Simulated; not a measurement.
# Calculations on La₂MgNi₂

Part 1: Relaxation

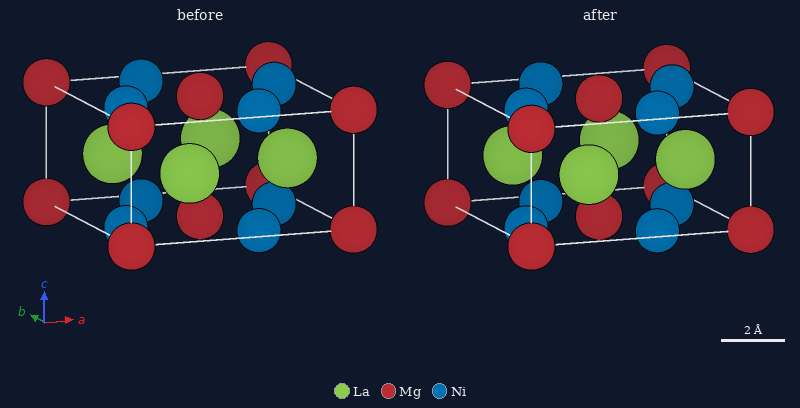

The structure of solid La2MgNi2 (built on the La2MgNi2-type type) before (left) and after (right) a relaxation, at one scale.

Style: spheres-only. Shown: the cell of the calculation, slightly off an axis.

All numbers below come from DFT PBEsol, scalar-relativistic, plane waves, PAW.

The input:
```yaml
crystal:
  lattice:
    - [7.6170972889, 0.0, 0.0]
    - [0.0, 7.6170972889, 0.0]
    - [0.0, 0.0, 3.9131794559]
  atoms:
    - { symbol: La, position: [0.8280557, 0.3280557, 0.5] }
    - { symbol: La, position: [0.6719443, 0.8280557, 0.5] }
    - { symbol: La, position: [0.3280557, 0.1719443, 0.5] }
    - { symbol: La, position: [0.1719443, 0.6719443, 0.5] }
    - { symbol: Mg, position: [0.5, 0.5, 0.0] }
    - { symbol: Mg, position: [0.0, 0.0, 0.0] }
    - { symbol: Ni, position: [0.62008575, 0.12008575, 0.0], spin: 0.8 }
    - { symbol: Ni, position: [0.87991425, 0.62008575, 0.0], spin: 0.8 }
    - { symbol: Ni, position: [0.37991425, 0.87991425, 0.0], spin: 0.8 }
    - { symbol: Ni, position: [0.12008575, 0.37991425, 0.0], spin: 0.8 }
basis:
  ecutwfc: 420
  ecutrho_ratio: 4
kpoints:
  mp_grid: { grid: [4, 4, 6] }
hamiltonian:
  xc: pbesol
scf:
  occupations: { method: gaussian, width: 0.05 }
output:
  forces: true
  stress: true
  eigenvalues: true
  populations: true
magnetization:
  spin_polarized: true
relax:
  f_tol: 0.01
  max_steps: 60
  cell: { stress_tol: 0.04 }
```

Launched with:
```bash
dft run input.yaml --threads 8 --pin off --max-ram 12288MiB --backend cpu --events-out ev --progress --plain --runs-dir out
```

What changed between the two?

After 3 accepted moves (4 points after the start) the energy has fallen by 8.2 meV per atom. The largest force component goes from 0.029 to 0.0085 eV/Å. Pressure: −2.60 GPa at the start and 0.00 GPa at the end. The SCF was repeated once at an unchanged geometry on a basis and grid sized afresh for the cell, which shifted the energy by 0.1 meV per atom at most. The largest moves relative to the cell, 0.010 Å, are those of Ni7, Ni8, Ni9 and Ni10. Ni8 goes along [−1 1 0]. Largest moves by element: Ni 0.010 Å, La 0.001 Å. Mg stays in place. The drawn cell changes as follows: a = b 7.617 → 7.515 Å (−1.3 %), c 3.913 → 3.847 Å (−1.7 %); the volume changes by −4.3 %. Near-neighbour distances that change, for instance: La1–Ni7 2.974 → 2.923 Å, La1–Mg5 3.433 → 3.384 Å, Mg5–Ni10 3.035 → 2.990 Å, La1–Ni10 2.989 → 2.948 Å. The space group stays P4/mbm (No. 127). The program noted that the starting moments weren't kept.

Part 2: Dynamics

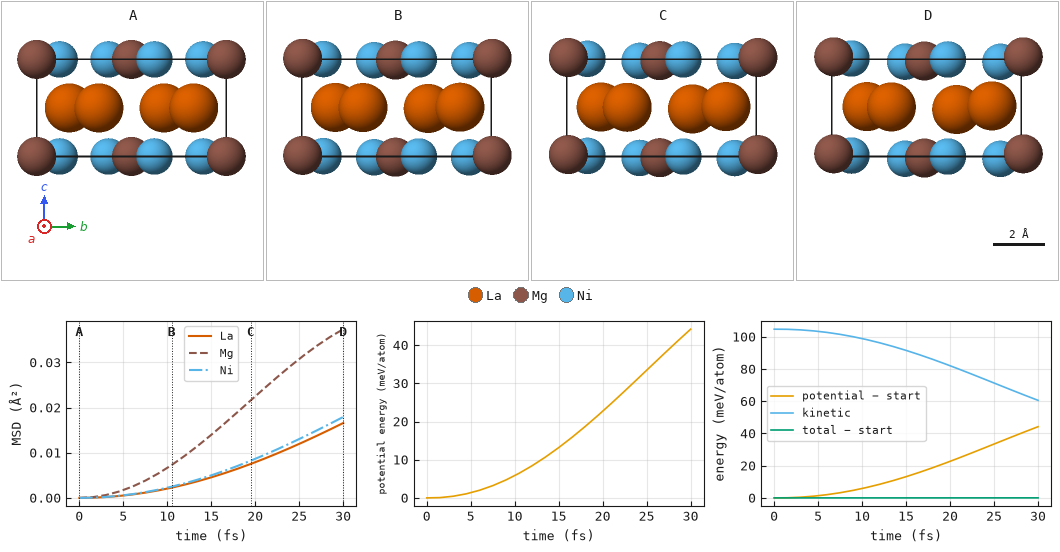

A Born-Oppenheimer molecular dynamics run of a 10-atom cell of La₂MgNi₂ (built on the La2MgNi2-type type), 30 fs long. Frames (A at 0 fs, B at 10.5 fs, C at 19.5 fs, D at 30 fs) and the history of the run. A spheres-only model of the simulation cell, seen along the a axis.

These are results of DFT PBEsol, scalar-relativistic, plane waves, PAW, not measurements. Set-up: plane-wave cutoff 420 eV; k-point mesh 2 × 2 × 4; Gaussian smearing 0.05 eV; spin collinear; constant energy (NVE); velocities drawn for 900 K; time step 1.5 fs.

Question: What happens in this trajectory?

Answer: Over the second half the temperature averages 657 K (spread ±85 K). The potential energy is still drifting at the end, so the run hasn't reached equilibrium. The potential energy in the second half lies on average 28.3 meV per atom above the first frame. The mean pressure there is 0.8 GPa. Root-mean-square distances from the starting positions over the second half, with the common drift of all atoms taken out: Mg 0.16 Å, Ni 0.11 Å, La 0.10 Å. The run lasts only 30 fs, too short to tell vibration from diffusion. The total energy stays between −0.0008 and 0.023 meV per atom of its start. A straight-line fit has a slope that amounts to +0.024 meV per atom over 30 fs (under 0.1 % of the mean kinetic energy), and the ripple about it is under 0.1 % of the kinetic energy's fluctuation. With a drift under 2 % and a ripple under 7 %, the integration is accurate.

Limits of the set-up: the k-point mesh is coarse for a cell with partly filled bands.

Part 3: Dynamics

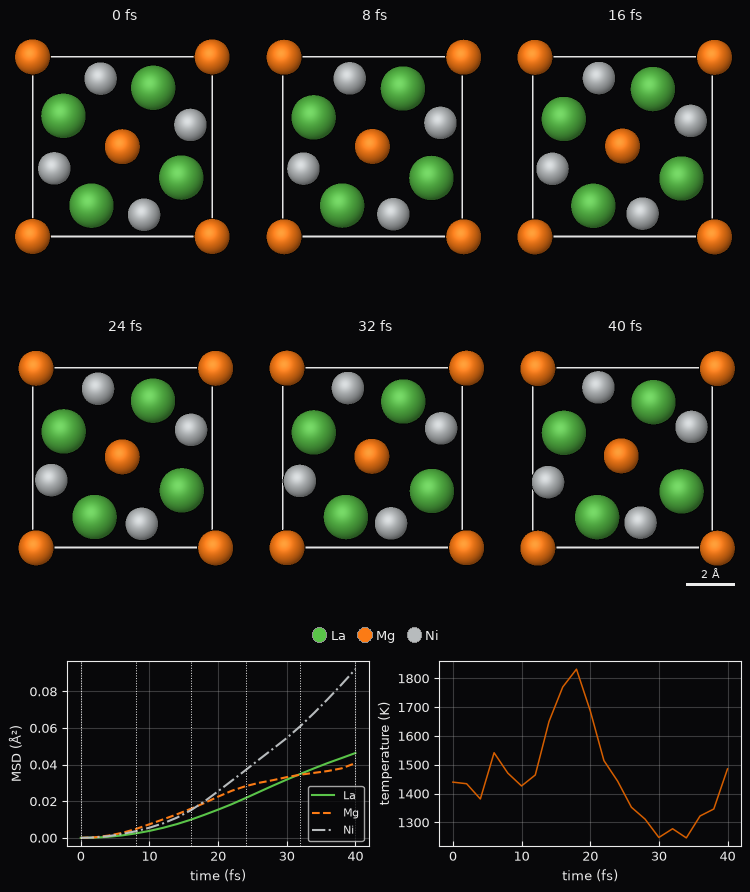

A Born-Oppenheimer molecular dynamics run of a 10-atom cell of La₂MgNi₂ (built on the La2MgNi2-type type), 40 fs long. Frames and the history of the run. A spheres-only model of the simulation cell, seen along the c axis.

Computed with DFT PBEsol, scalar-relativistic, plane waves, PAW. Settings: plane-wave cutoff 420 eV; k-point mesh 2 × 2 × 4; Gaussian smearing 0.05 eV; spin collinear; Langevin thermostat (NVT); set temperature 1600 K; time step 2 fs.

The input:
```yaml
crystal:
  lattice:
    - [7.5149065215, 0.0, 0.0]
    - [0.0, 7.5149065215, 0.0]
    - [0.0, 0.0, 3.8472391231]
  atoms:
    - { symbol: La, position: [0.8281212947, 0.3281212947, 0.5] }
    - { symbol: La, position: [0.6718787053, 0.8281212947, 0.5] }
    - { symbol: La, position: [0.3281212947, 0.1718787053, 0.5] }
    - { symbol: La, position: [0.1718787053, 0.6718787053, 0.5] }
    - { symbol: Mg, position: [0.5, 0.5, 0.0] }
    - { symbol: Mg, position: [1.0, 0.0, 0.0] }
    - { symbol: Ni, position: [0.6210052705, 0.1210052705, 0.0], spin: 0.05 }
    - { symbol: Ni, position: [0.8789947295, 0.6210052705, 0.0], spin: 0.05 }
    - { symbol: Ni, position: [0.3789947295, 0.8789947295, 0.0], spin: 0.05 }
    - { symbol: Ni, position: [0.1210052705, 0.3789947295, 0.0], spin: 0.05 }
basis:
  ecutwfc: 420
  ecutrho_ratio: 4
kpoints:
  mp_grid: { grid: [2, 2, 4] }
hamiltonian:
  xc: pbesol
scf:
  occupations: { method: gaussian, width: 0.05 }
  lower_state_search: "off"
output:
  forces: true
  stress: true
  eigenvalues: true
  populations: true
magnetization:
  spin_polarized: true
md:
  timestep: 2.0
  n_steps: 20
  ensemble: nvt_langevin
  temperature: 1600
  initial_velocities: maxwell_boltzmann
  seed: 11269
```

Run as
```bash
dft run input.yaml --threads 8 --pin off --max-ram 12288MiB --backend cpu --events-out ev --progress --plain --runs-dir out
```

Q: What happens in this trajectory?

A: The mean temperature in the second half is 1385 K (standard deviation 129 K). The potential energy is still drifting at the end, so the run hasn't reached equilibrium. The potential energy in the second half lies on average 66.7 meV per atom above the first frame. The mean pressure there is 1.6 GPa. In the second half of the run the atoms are, in the root-mean-square, this far from where they began (common drift taken out): Ni 0.24 Å, Mg 0.18 Å, La 0.18 Å. The run lasts only 40 fs, too short to tell vibration from diffusion.

Limits of the set-up: the k-point mesh is coarse for a cell with partly filled bands.

The run took of the order of 30 core-minutes on a shared host.
